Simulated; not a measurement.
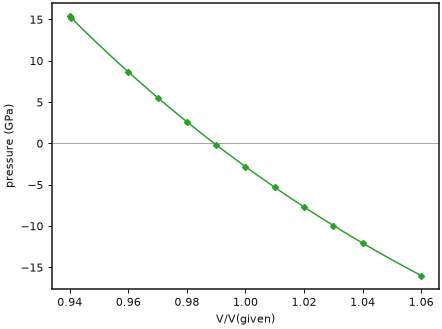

Plotted: pressure against V/V(given) for ZrN, space group Fm-3m (No. 225).

Structure:
```
CELL_PARAMETERS angstrom
0.00000 2.28423 2.28423
2.28423 0.00000 2.28423
2.28423 2.28423 0.00000
ATOMIC_POSITIONS crystal
Zr 0.00000 0.00000 0.00000
N 0.50000 0.50000 0.50000
```

Method: periodic Kohn-Sham DFT of a crystal at fixed atoms, scaled to the stated factor times the given cell; pressure positive in compression. Level: PBEsol.

- method: frozen-core PAW
- relativity: scalar
- k mesh: 9×9×9
- occupations: Fermi–Dirac
- smearing width: 0.01 eV
- wave cutoff: 420 eV
- PAW set: soft_2

V(given) is 11.92 Å³/atom.

Q: Read off the course of the pressure.

A: It falls from 15.4 GPa at V/V(given) 0.9400 to −16.0 GPa at 1.0600, and changes sign near 0.989.

Q: What does the calculation give for the volume at zero pressure from a fit of the pressures?

A: 11.8 Å³/atom.

Keep in mind: PAW files made with PBE.

Time and hardware: 12 timed runs behind this (inputs of 2 atoms) took 2.1 to 10 s of wall time each (median 2.2 s), on one thread of Arm Neoverse V2. The hosts were shared, and the program was a development build.
